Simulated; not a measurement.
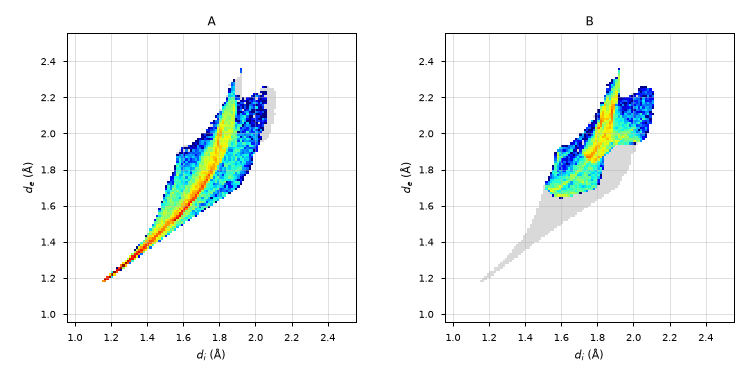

Fingerprint plots of the Hirshfeld surface computed for one S2 unit (covalently bonded non-metal atoms) in PdS₂ (Pbca, No. 61), each panel colouring one kind of contact over the whole plot in grey. The kinds are S···Pd, S···S, in shuffled order.

The surface is where the fragment's share of the procrystal density (the sum of the densities of spherically averaged neutral Hartree-Fock atoms) equals one half. d_i and d_e are the distances from the surface to the nearest nucleus inside and outside. From Rb on the atoms have core potentials, so only their outer electrons count.

The cell is taken from the geometry relaxed with DFT PBE+D3(BJ), scalar-relativistic, plane waves, PAW.

```cif
data_structure
_symmetry_space_group_name_H-M 'Pbca'
_symmetry_Int_Tables_number 61
_cell_length_a 5.5212
_cell_length_b 5.5838
_cell_length_c 7.0990
_cell_angle_alpha 90.000
_cell_angle_beta 90.000
_cell_angle_gamma 90.000
_cell_volume 218.85
loop_
_atom_site_label
_atom_site_type_symbol
_atom_site_symmetry_multiplicity
_atom_site_Wyckoff_symbol
_atom_site_fract_x
_atom_site_fract_y
_atom_site_fract_z
_atom_site_occupancy
Pd1 Pd 4 a 0.00000 0.00000 0.00000 1
S1 S 8 c 0.10518 0.10971 0.41356 1
```

**Which panel shows which contact, and what share of the surface does each take?**

A: S···Pd, 68 % of the area, smallest d_i + d_e about 2.3 Å. B: S···S, 32 % of the area, smallest d_i + d_e about 3.2 Å.

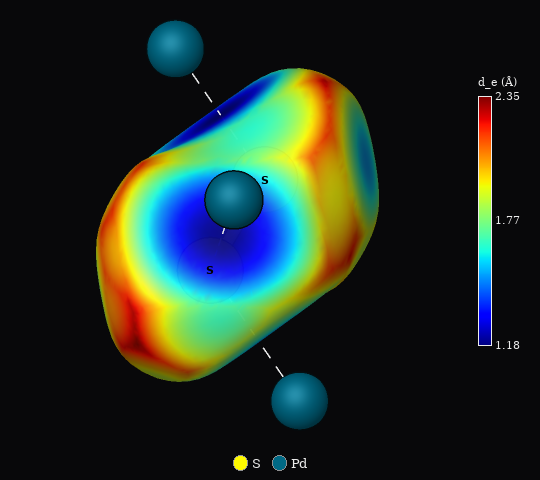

Hirshfeld surface computed for one S2 unit (covalently bonded non-metal atoms) in PdS2 (Pbca, No. 61), coloured by d_e. Dashed lines lead to the closest neighbours outside.

The PBE+D3(BJ) cell relaxation behind this (12 atoms in its input) took 84 s (wall time) on 2 threads of Intel Xeon Platinum 8488C (Sapphire Rapids), with a peak memory of 0.9 GiB. The command was `dft run input.yaml --threads 2 --pin off --max-ram 5120MiB --backend cpu --events-out ev --progress --plain --runs-dir out`. The host was shared, and the program was a development build.
